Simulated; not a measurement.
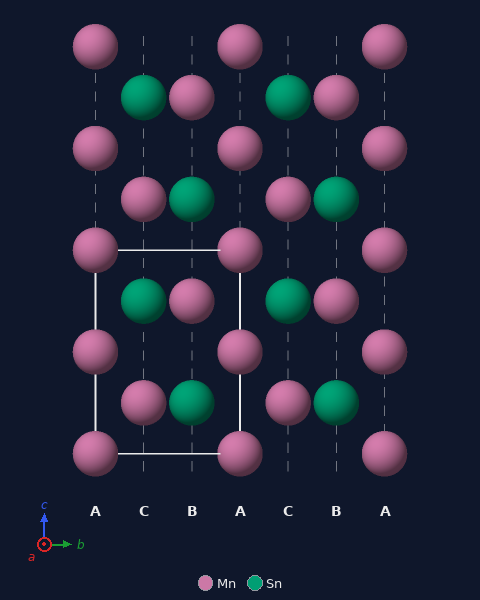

Projection along an edge of the hexagonal mesh, stacking direction c upwards. The dashed lines mark the three columns A (0, 0), B (1/3, 2/3) and C (2/3, 1/3). The sequence starts with the first layer at or above the cell's origin.

System Mn2Sn; source of the atomic positions: the end point of a relaxation with DFT PBE, scalar-relativistic, plane waves, PAW.

> List the layers of one repeat.

Mn(A) – Sn(B)+Mn(C) – Mn(A) – Mn(B)+Sn(C) (four layers in 5.49 Å).

Cost: the PBE cell relaxation behind this (6 atoms in its input) took 5.6 min of wall time on one thread of Arm Neoverse V2, with a peak memory of 0.96 GiB. The host was shared, so the time is rough. The program was a development build.
